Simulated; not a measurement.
# Calculations on HfOs

### Vibrations

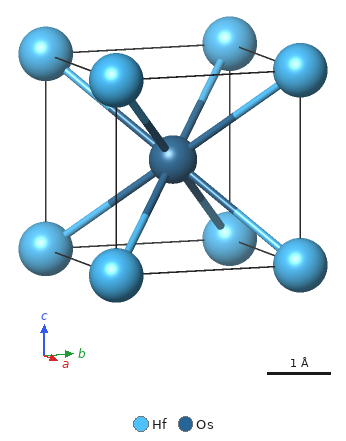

Normal modes of solid HfOs at 0.98 times its rest volume, space group Pm-3m (No. 221), at the zone centre. Style: ball-and-stick. Shown: the cell of the calculation, slightly off an axis.

Level of theory: DFT LDA, scalar-relativistic, plane waves, PAW. Set-up: plane-wave cutoff 420 eV; k-point mesh 14 × 14 × 14; occupations fermi dirac; smearing width 0.15 eV; no spin polarisation.

The frequencies depend somewhat on the k-mesh and the smearing.

Q: Which optical modes does it have, at what frequencies, and is it stable there?

A: The calculation's cell holds 2 atoms, so there are 3 optical modes, in 1 level. The optical modes span T₁u. No level is unstable.

```csv
level,symmetry,frequency (cm⁻¹),activity
1,T₁u,167,infrared-active
```

In this calculation the crystal has no gap, so free carriers would screen its infrared response.

The displacement patterns (one member of each degenerate set):

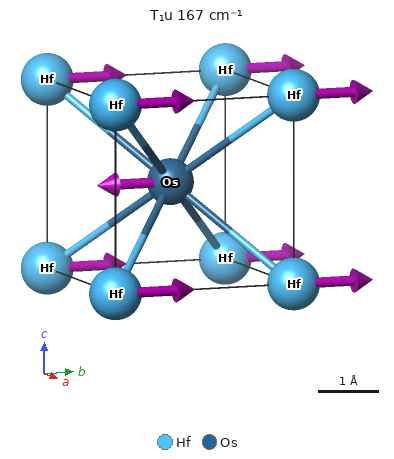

### Vibrations

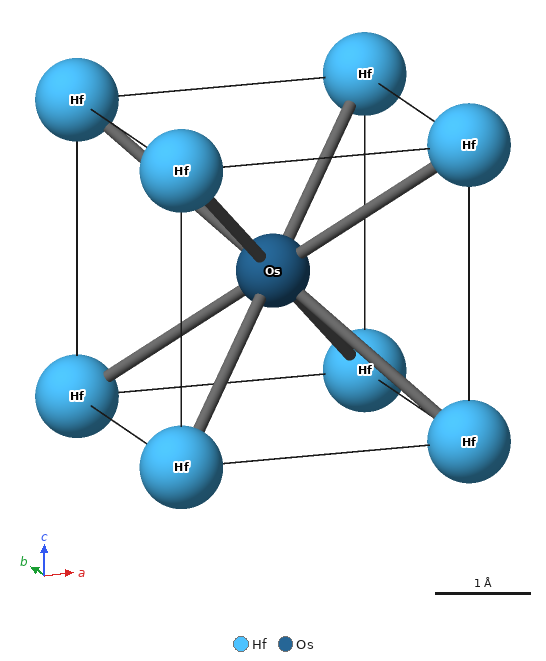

Normal modes of a crystal of HfOs at 1.02 times its rest volume, space group Pm-3m (No. 221), at the zone centre. Style: ball-and-stick. Shown: the cell of the calculation, slightly off an axis.

All numbers below come from DFT LDA, scalar-relativistic, plane waves, PAW.

Input file:
```yaml
crystal:
  lattice:
    - [3.2211202724, 0.0, 0.0]
    - [0.0, 3.2211202724, 0.0]
    - [0.0, 0.0, 3.2211202724]
  atoms:
    - { symbol: Hf, position: [0.0, 0.0, 0.0] }
    - { symbol: Os, position: [0.5, 0.5, 0.5] }
basis:
  ecutwfc: 420
kpoints:
  mp_grid: { grid: [14, 14, 14] }
hamiltonian:
  xc: lda
scf:
  occupations: { method: fermi_dirac, width: 0.15 }
output:
  eigenvalues: true
phonons:
  method: dfpt
  eigenvectors: true
```

Run as
```bash
dft run input.yaml --threads 1 --pin off --max-ram 3072MiB --backend cpu --events-out ev --progress --plain --runs-dir out
```

The frequencies depend somewhat on the k-mesh and the smearing.

Question: Which optical modes does it have, at what frequencies, and is it stable there?

Answer: The calculation's cell holds 2 atoms, so there are 3 optical modes, in 1 level. The optical modes span T₁u. No level is unstable.

| level | symmetry | frequency (cm⁻¹) | activity |
| --- | --- | --- | --- |
| 1 | T₁u | 152 | infrared-active |

In this calculation the crystal has no gap, so free carriers would screen its infrared response.

The displacement patterns (one member of each degenerate set):

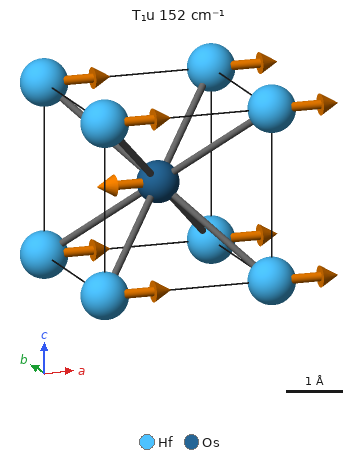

### Softest mode

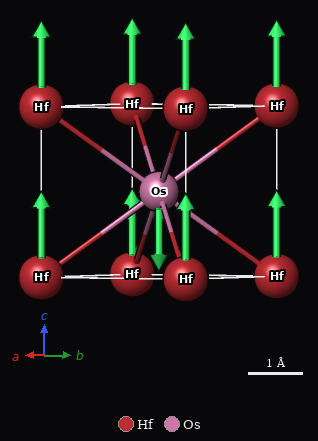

The lowest optical mode of a crystal of HfOs, space group Pm-3m (No. 221), at the zone centre. The green arrows give the relative displacements of the atoms. A ball-and-stick model of the cell of the calculation, seen from a free direction.

All numbers below come from DFT LDA, scalar-relativistic, plane waves, PAW.

Input
```yaml
crystal:
  lattice:
    - [3.1999280781, 0.0, 0.0]
    - [0.0, 3.1999280781, 0.0]
    - [0.0, 0.0, 3.1999280781]
  atoms:
    - { symbol: Hf, position: [0.0, 0.0, 0.0] }
    - { symbol: Os, position: [0.5, 0.5, 0.5] }
basis:
  ecutwfc: 420
kpoints:
  mp_grid: { grid: [14, 14, 14] }
hamiltonian:
  xc: lda
scf:
  occupations: { method: fermi_dirac, width: 0.15 }
output:
  eigenvalues: true
phonons:
  method: dfpt
  eigenvectors: true
```

Launched with:
```bash
dft run input.yaml --threads 1 --pin off --max-ram 3072MiB --backend cpu --events-out ev --progress --plain --runs-dir out
```

The frequencies depend somewhat on the k-mesh and the smearing.

Is this crystal at a minimum with respect to the drawn distortion?

Answer. Yes: this softest mode has a real frequency, and so have all others here. That speaks for this wave vector alone: the rest of the zone isn't judged here. This is the T₁u mode (triply degenerate; one member of the set is drawn) at 19.7 meV, the only optical level, infrared-active by symmetry. The Hf sublattice moves against the Os sublattice, along c; the kinetic energy is shared as Hf 52 %, Os 48 %. In this calculation the crystal has no gap, so free carriers would screen its infrared response.

### Softest mode

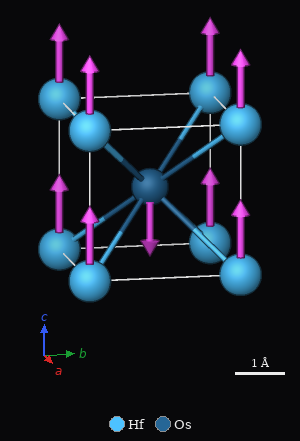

The lowest optical mode of a crystal of HfOs relaxed at 15 GPa, space group Pm-3m (No. 221), at the zone centre. The pink arrows are the displacements of the atoms (eigenvector over the root of the mass), of arbitrary overall length and sign. A ball-and-stick model of the cell of the calculation, seen slightly off an axis.

Level of theory: DFT LDA, scalar-relativistic, plane waves, PAW.

The input:
```yaml
crystal:
  lattice:
    - [3.1436855616, 0.0, 0.0]
    - [0.0, 3.1436855616, 0.0]
    - [0.0, 0.0, 3.1436855616]
  atoms:
    - { symbol: Hf, position: [0.0, 0.0, 0.0] }
    - { symbol: Os, position: [0.5, 0.5, 0.5] }
basis:
  ecutwfc: 420
kpoints:
  mp_grid: { grid: [14, 14, 14] }
hamiltonian:
  xc: lda
scf:
  occupations: { method: fermi_dirac, width: 0.15 }
output:
  eigenvalues: true
phonons:
  method: dfpt
  eigenvectors: true
```

Run as
```bash
dft run input.yaml --threads 1 --pin off --max-ram 3072MiB --backend cpu --events-out ev --progress --plain --runs-dir out
```

The frequencies depend somewhat on the k-mesh and the smearing.

### Is this crystal at a minimum with respect to the drawn distortion?

Yes: this softest mode has a real frequency, and so have all others here. That speaks for this wave vector alone: the rest of the zone isn't judged here. This is the T₁u mode (triply degenerate; one member of the set is drawn) at 179 cm⁻¹, the only optical level, infrared-active by symmetry. The Hf sublattice moves against the Os sublattice, along c; the kinetic energy is shared as Hf 52 %, Os 48 %. In this calculation the crystal has no gap, so free carriers would screen its infrared response.

Timing: 4 timed runs behind this (LDA phonon) needed 72 to 79 s of wall time each, on one thread of Arm Neoverse V1. The hosts were shared, and the program was a development build.
